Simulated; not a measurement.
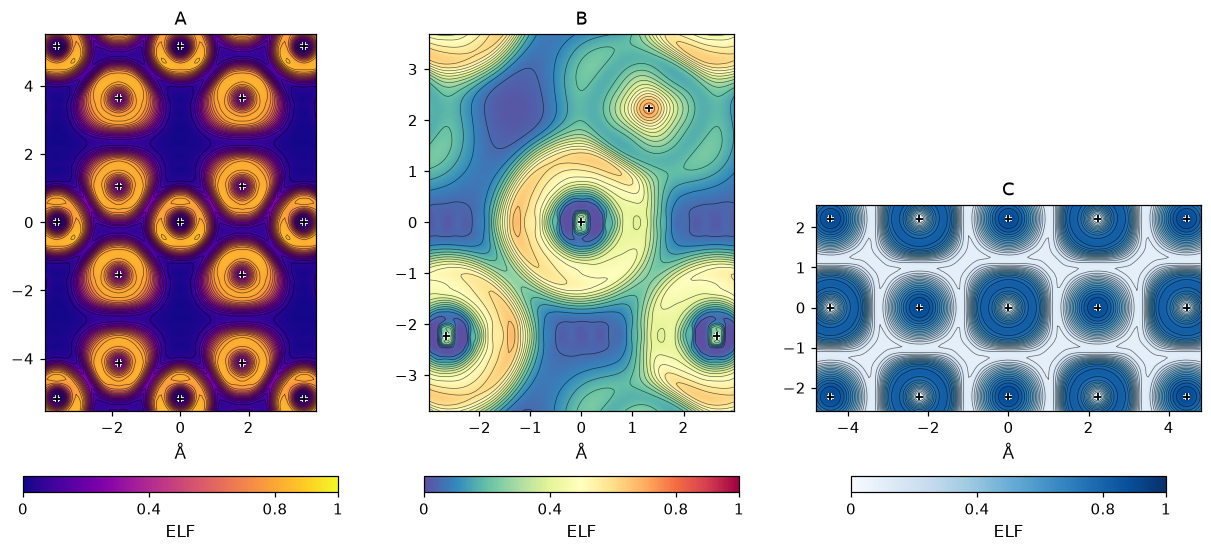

The ELF of 3 systems, each on a plane through atoms (crosses mark nuclei in the plane).

Computed with an electronic-structure code, Kohn-Sham DFT of a periodic cell, PBE, built-in PAW.

System 1: NiTe₂, the (110) plane of the conventional cell. Space group P-3m1; spin-polarised.

System 2: MnO, the (100) plane of the conventional cell. Space group Fm-3m; spin-polarised.

System 3: ZrO₂, the (010) plane of the conventional cell. Space group P4₂/nmc.

Question: Match each panel to its system.

Answer: Panel A is system 3, ZrO₂: the plane holds Zr and O. Zr–O (2.10 Å): the ELF peaks at about 0.85 in the valence shell of O, 0.6 Å from its nucleus, and drops to about 0.25 between the two atoms; no shared electron pair shows on this line. Panel B is system 1, NiTe₂: the plane holds Te and Ni. Ni–Te (2.59 Å): the ELF is about 0.60 at the midpoint. Panel C is system 2, MnO: the plane holds Mn and O. Mn–O (2.22 Å): the ELF peaks at about 0.80 in the valence shell of O, 0.6 Å from its nucleus, and is about 0.15 at the midpoint: no shared electron pair shows on this line.

Wall times: PBE single point (2 runs, 2 to 3 atoms), 2.1 to 5.7 s each on 2 threads of Arm Neoverse V2; PBE band structure (6 atoms), 11 s on 2 threads of Arm Neoverse V1. The times give a sense of scale, and aren't a controlled comparison. The hosts were shared, so the times are rough. The program was a development build.
